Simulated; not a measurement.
The structure in question:

```cif
data_structure
_symmetry_space_group_name_H-M 'P 1'
_symmetry_Int_Tables_number 1
_cell_length_a 6.2324
_cell_length_b 6.2324
_cell_length_c 9.3140
_cell_angle_alpha 90.000
_cell_angle_beta 90.000
_cell_angle_gamma 90.000
_cell_volume 361.79
loop_
_atom_site_label
_atom_site_type_symbol
_atom_site_fract_x
_atom_site_fract_y
_atom_site_fract_z
_atom_site_occupancy
Al1 Al 0.25000 0.25000 0.05791 1
Al2 Al 0.25000 0.25000 0.53107 1
Al3 Al 0.75000 0.25000 0.05791 1
Al4 Al 0.75000 0.25000 0.53107 1
Al5 Al 0.00000 0.50000 0.29449 1
Al6 Al 0.00000 0.50000 0.76765 1
Ga1 Ga 0.00000 0.00000 0.29449 1
Ga2 Ga 0.00000 0.00000 0.76765 1
N1 N 0.75529 0.50000 0.17370 1
N2 N 0.75529 0.50000 0.64686 1
N3 N 0.24471 0.50000 0.17370 1
N4 N 0.24471 0.50000 0.64686 1
N5 N 0.00000 0.25529 0.88845 1
N6 N 0.00000 0.25529 0.41529 1
N7 N 0.00000 0.74471 0.88845 1
N8 N 0.00000 0.74471 0.41529 1
Al7 Al 0.75000 0.75000 0.05791 1
Al8 Al 0.75000 0.75000 0.53107 1
Al9 Al 0.25000 0.75000 0.05791 1
Al10 Al 0.25000 0.75000 0.53107 1
Al11 Al 0.50000 0.00000 0.29449 1
Al12 Al 0.50000 0.00000 0.76765 1
Ga3 Ga 0.50000 0.50000 0.29449 1
Ga4 Ga 0.50000 0.50000 0.76765 1
N9 N 0.25529 0.00000 0.17370 1
N10 N 0.25529 0.00000 0.64686 1
N11 N 0.74471 0.00000 0.17370 1
N12 N 0.74471 0.00000 0.64686 1
N13 N 0.50000 0.75529 0.88845 1
N14 N 0.50000 0.75529 0.41529 1
N15 N 0.50000 0.24471 0.88845 1
N16 N 0.50000 0.24471 0.41529 1
```

What would you see if this were drawn?

The material is Al3GaN4. It is base-centred orthorhombic, space group Cmm2 (No. 35). The cell has 32 atoms, namely 12 Al, 4 Ga, 16 N. Around each Al lie four N in a distorted tetrahedral arrangement at 1.90 to 2.22 Å. Ga is coordinated by four N in a tetrahedral arrangement at 1.95 Å. The coordination shell of N holds three Al and one Ga in a distorted tetrahedral arrangement (1.90 to 2.22 Å to Al, 1.95 Å to Ga). The bonds build a three-dimensional framework.

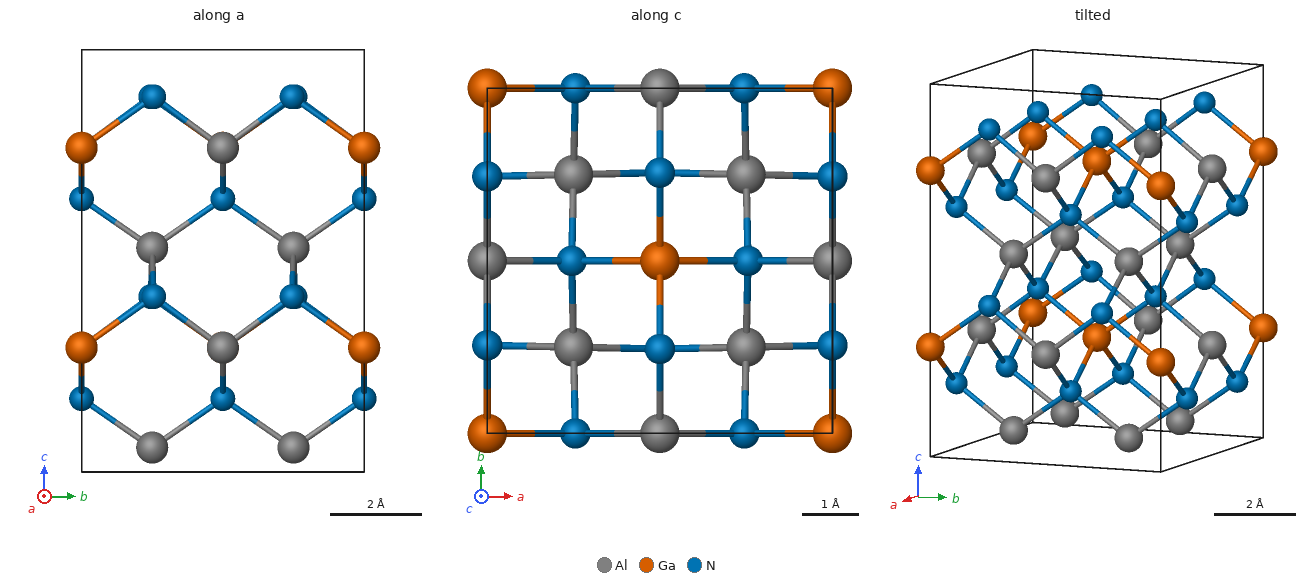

Drawn in the ball-and-stick manner and seen along the a axis, along the c axis and slightly off an axis. The parallelepiped is the conventional unit cell. Colours: aluminium grey, gallium orange, nitrogen blue.

Its origin is a structure listed in the Materials Project. The crystal was then opened or pressed together across a cut. An electronic-structure calculation with the program was run on it.

At this level of theory the run's own cell isn't at rest (stretched, at -6 GPa and forces up to 4.3 eV/Å), so its distances can differ from those at equilibrium, the more so the softer the solid.

The PBEsol single point behind this (16 atoms in its input) took 11 s on 2 threads of Intel Xeon Platinum 8259CL (Skylake/Cascade Lake), with a peak memory of 0.54 GiB. The command was `dft run input.yaml --threads 2 --pin off --max-ram 5120MiB --backend cpu --events-out ev --progress --plain --runs-dir out`. The host was shared, so the time is rough. The program was a development build.
